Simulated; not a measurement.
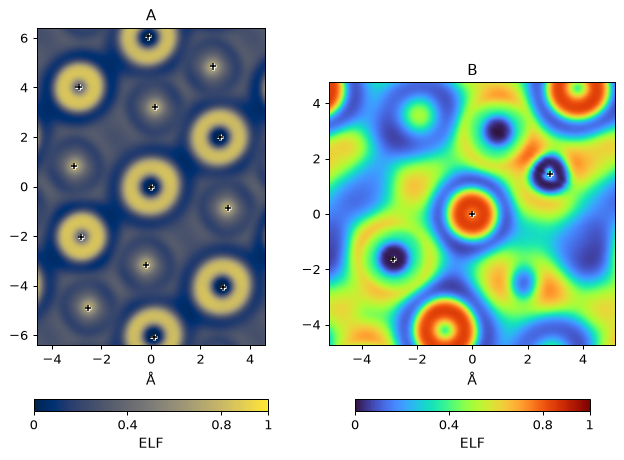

The ELF of 2 systems, each on a plane through atoms (crosses mark nuclei in the plane).

All numbers below come from DFT PBEsol, scalar-relativistic, plane waves, PAW.

System 1: La9HfAl10Ge10 (cell with a defect), the (010) plane of the calculation cell. Computed without spin polarisation.

```yaml
crystal:
  lattice:
    - [4.31075, 8.62151, 0.00000]
    - [-8.62151, 4.31075, 0.00000]
    - [2.15538, -6.46613, 7.36568]
  atoms:
    - { symbol: Hf, position: [0.75355, 0.75294, 0.50609] }
    - { symbol: La, position: [0.94912, 0.35029, 0.50154] }
    - { symbol: La, position: [0.15176, 0.94795, 0.49786] }
    - { symbol: La, position: [0.34696, 0.54982, 0.49789] }
    - { symbol: La, position: [0.55318, 0.15113, 0.50150] }
    - { symbol: La, position: [0.60057, 0.29433, 0.99488] }
    - { symbol: La, position: [0.80038, 0.89850, 0.00274] }
    - { symbol: La, position: [0.99916, 0.49865, 0.99742] }
    - { symbol: La, position: [0.20326, 0.10414, 0.00274] }
    - { symbol: La, position: [0.39527, 0.70057, 0.99493] }
    - { symbol: Al, position: [0.12208, 0.74005, 0.66156] }
    - { symbol: Al, position: [0.33449, 0.33409, 0.66821] }
    - { symbol: Al, position: [0.54038, 0.92137, 0.66151] }
    - { symbol: Al, position: [0.73063, 0.54376, 0.66531] }
    - { symbol: Al, position: [0.93553, 0.12142, 0.66526] }
    - { symbol: Al, position: [0.18320, 0.88495, 0.16537] }
    - { symbol: Al, position: [0.40003, 0.49308, 0.17332] }
    - { symbol: Al, position: [0.58368, 0.08313, 0.16623] }
    - { symbol: Al, position: [0.77456, 0.68030, 0.17318] }
    - { symbol: Al, position: [0.98321, 0.28046, 0.16535] }
    - { symbol: Ge, position: [0.96153, 0.56353, 0.33116] }
    - { symbol: Ge, position: [0.16772, 0.16733, 0.33489] }
    - { symbol: Ge, position: [0.37015, 0.76740, 0.33110] }
    - { symbol: Ge, position: [0.57167, 0.37115, 0.33467] }
    - { symbol: Ge, position: [0.76354, 0.96320, 0.33466] }
    - { symbol: Ge, position: [0.61897, 0.51750, 0.83531] }
    - { symbol: Ge, position: [0.81764, 0.10746, 0.82860] }
    - { symbol: Ge, position: [0.01189, 0.72098, 0.82862] }
    - { symbol: Ge, position: [0.21723, 0.31781, 0.83542] }
    - { symbol: Ge, position: [0.41488, 0.91444, 0.82886] }
```

System 2: La2YNi12B3, the (101̄) plane of the calculation cell. Computed without spin polarisation.

**Which map belongs to which system?**

Panel A is system 2, La2YNi12B3: the plane holds La, Y and Ni. Y–Ni (2.85 Å): the ELF is about 0.15 at the midpoint: no shared electron pair shows on this line. Panel B is system 1, La9HfAl10Ge10: the plane holds Hf, Al and Ge. Hf–Al (3.15 Å): the ELF peaks at about 0.55 in the valence shell of Al, 1.1 Å from its nucleus, and is about 0.35 at the midpoint.

Wall-clock times: PBEsol relaxation (30 atoms), 4.8 min on 8 threads of Arm Neoverse V2; PBEsol cell relaxation (36 atoms), 7.4 min on 8 threads of Arm Neoverse V1. Launch command: `dft run input.yaml --threads 8 --pin off --max-ram 14336MiB --backend cpu --events-out ev --progress --plain --runs-dir out`. Each time covers all that its run computed. The hosts were shared, and the program was a development build.
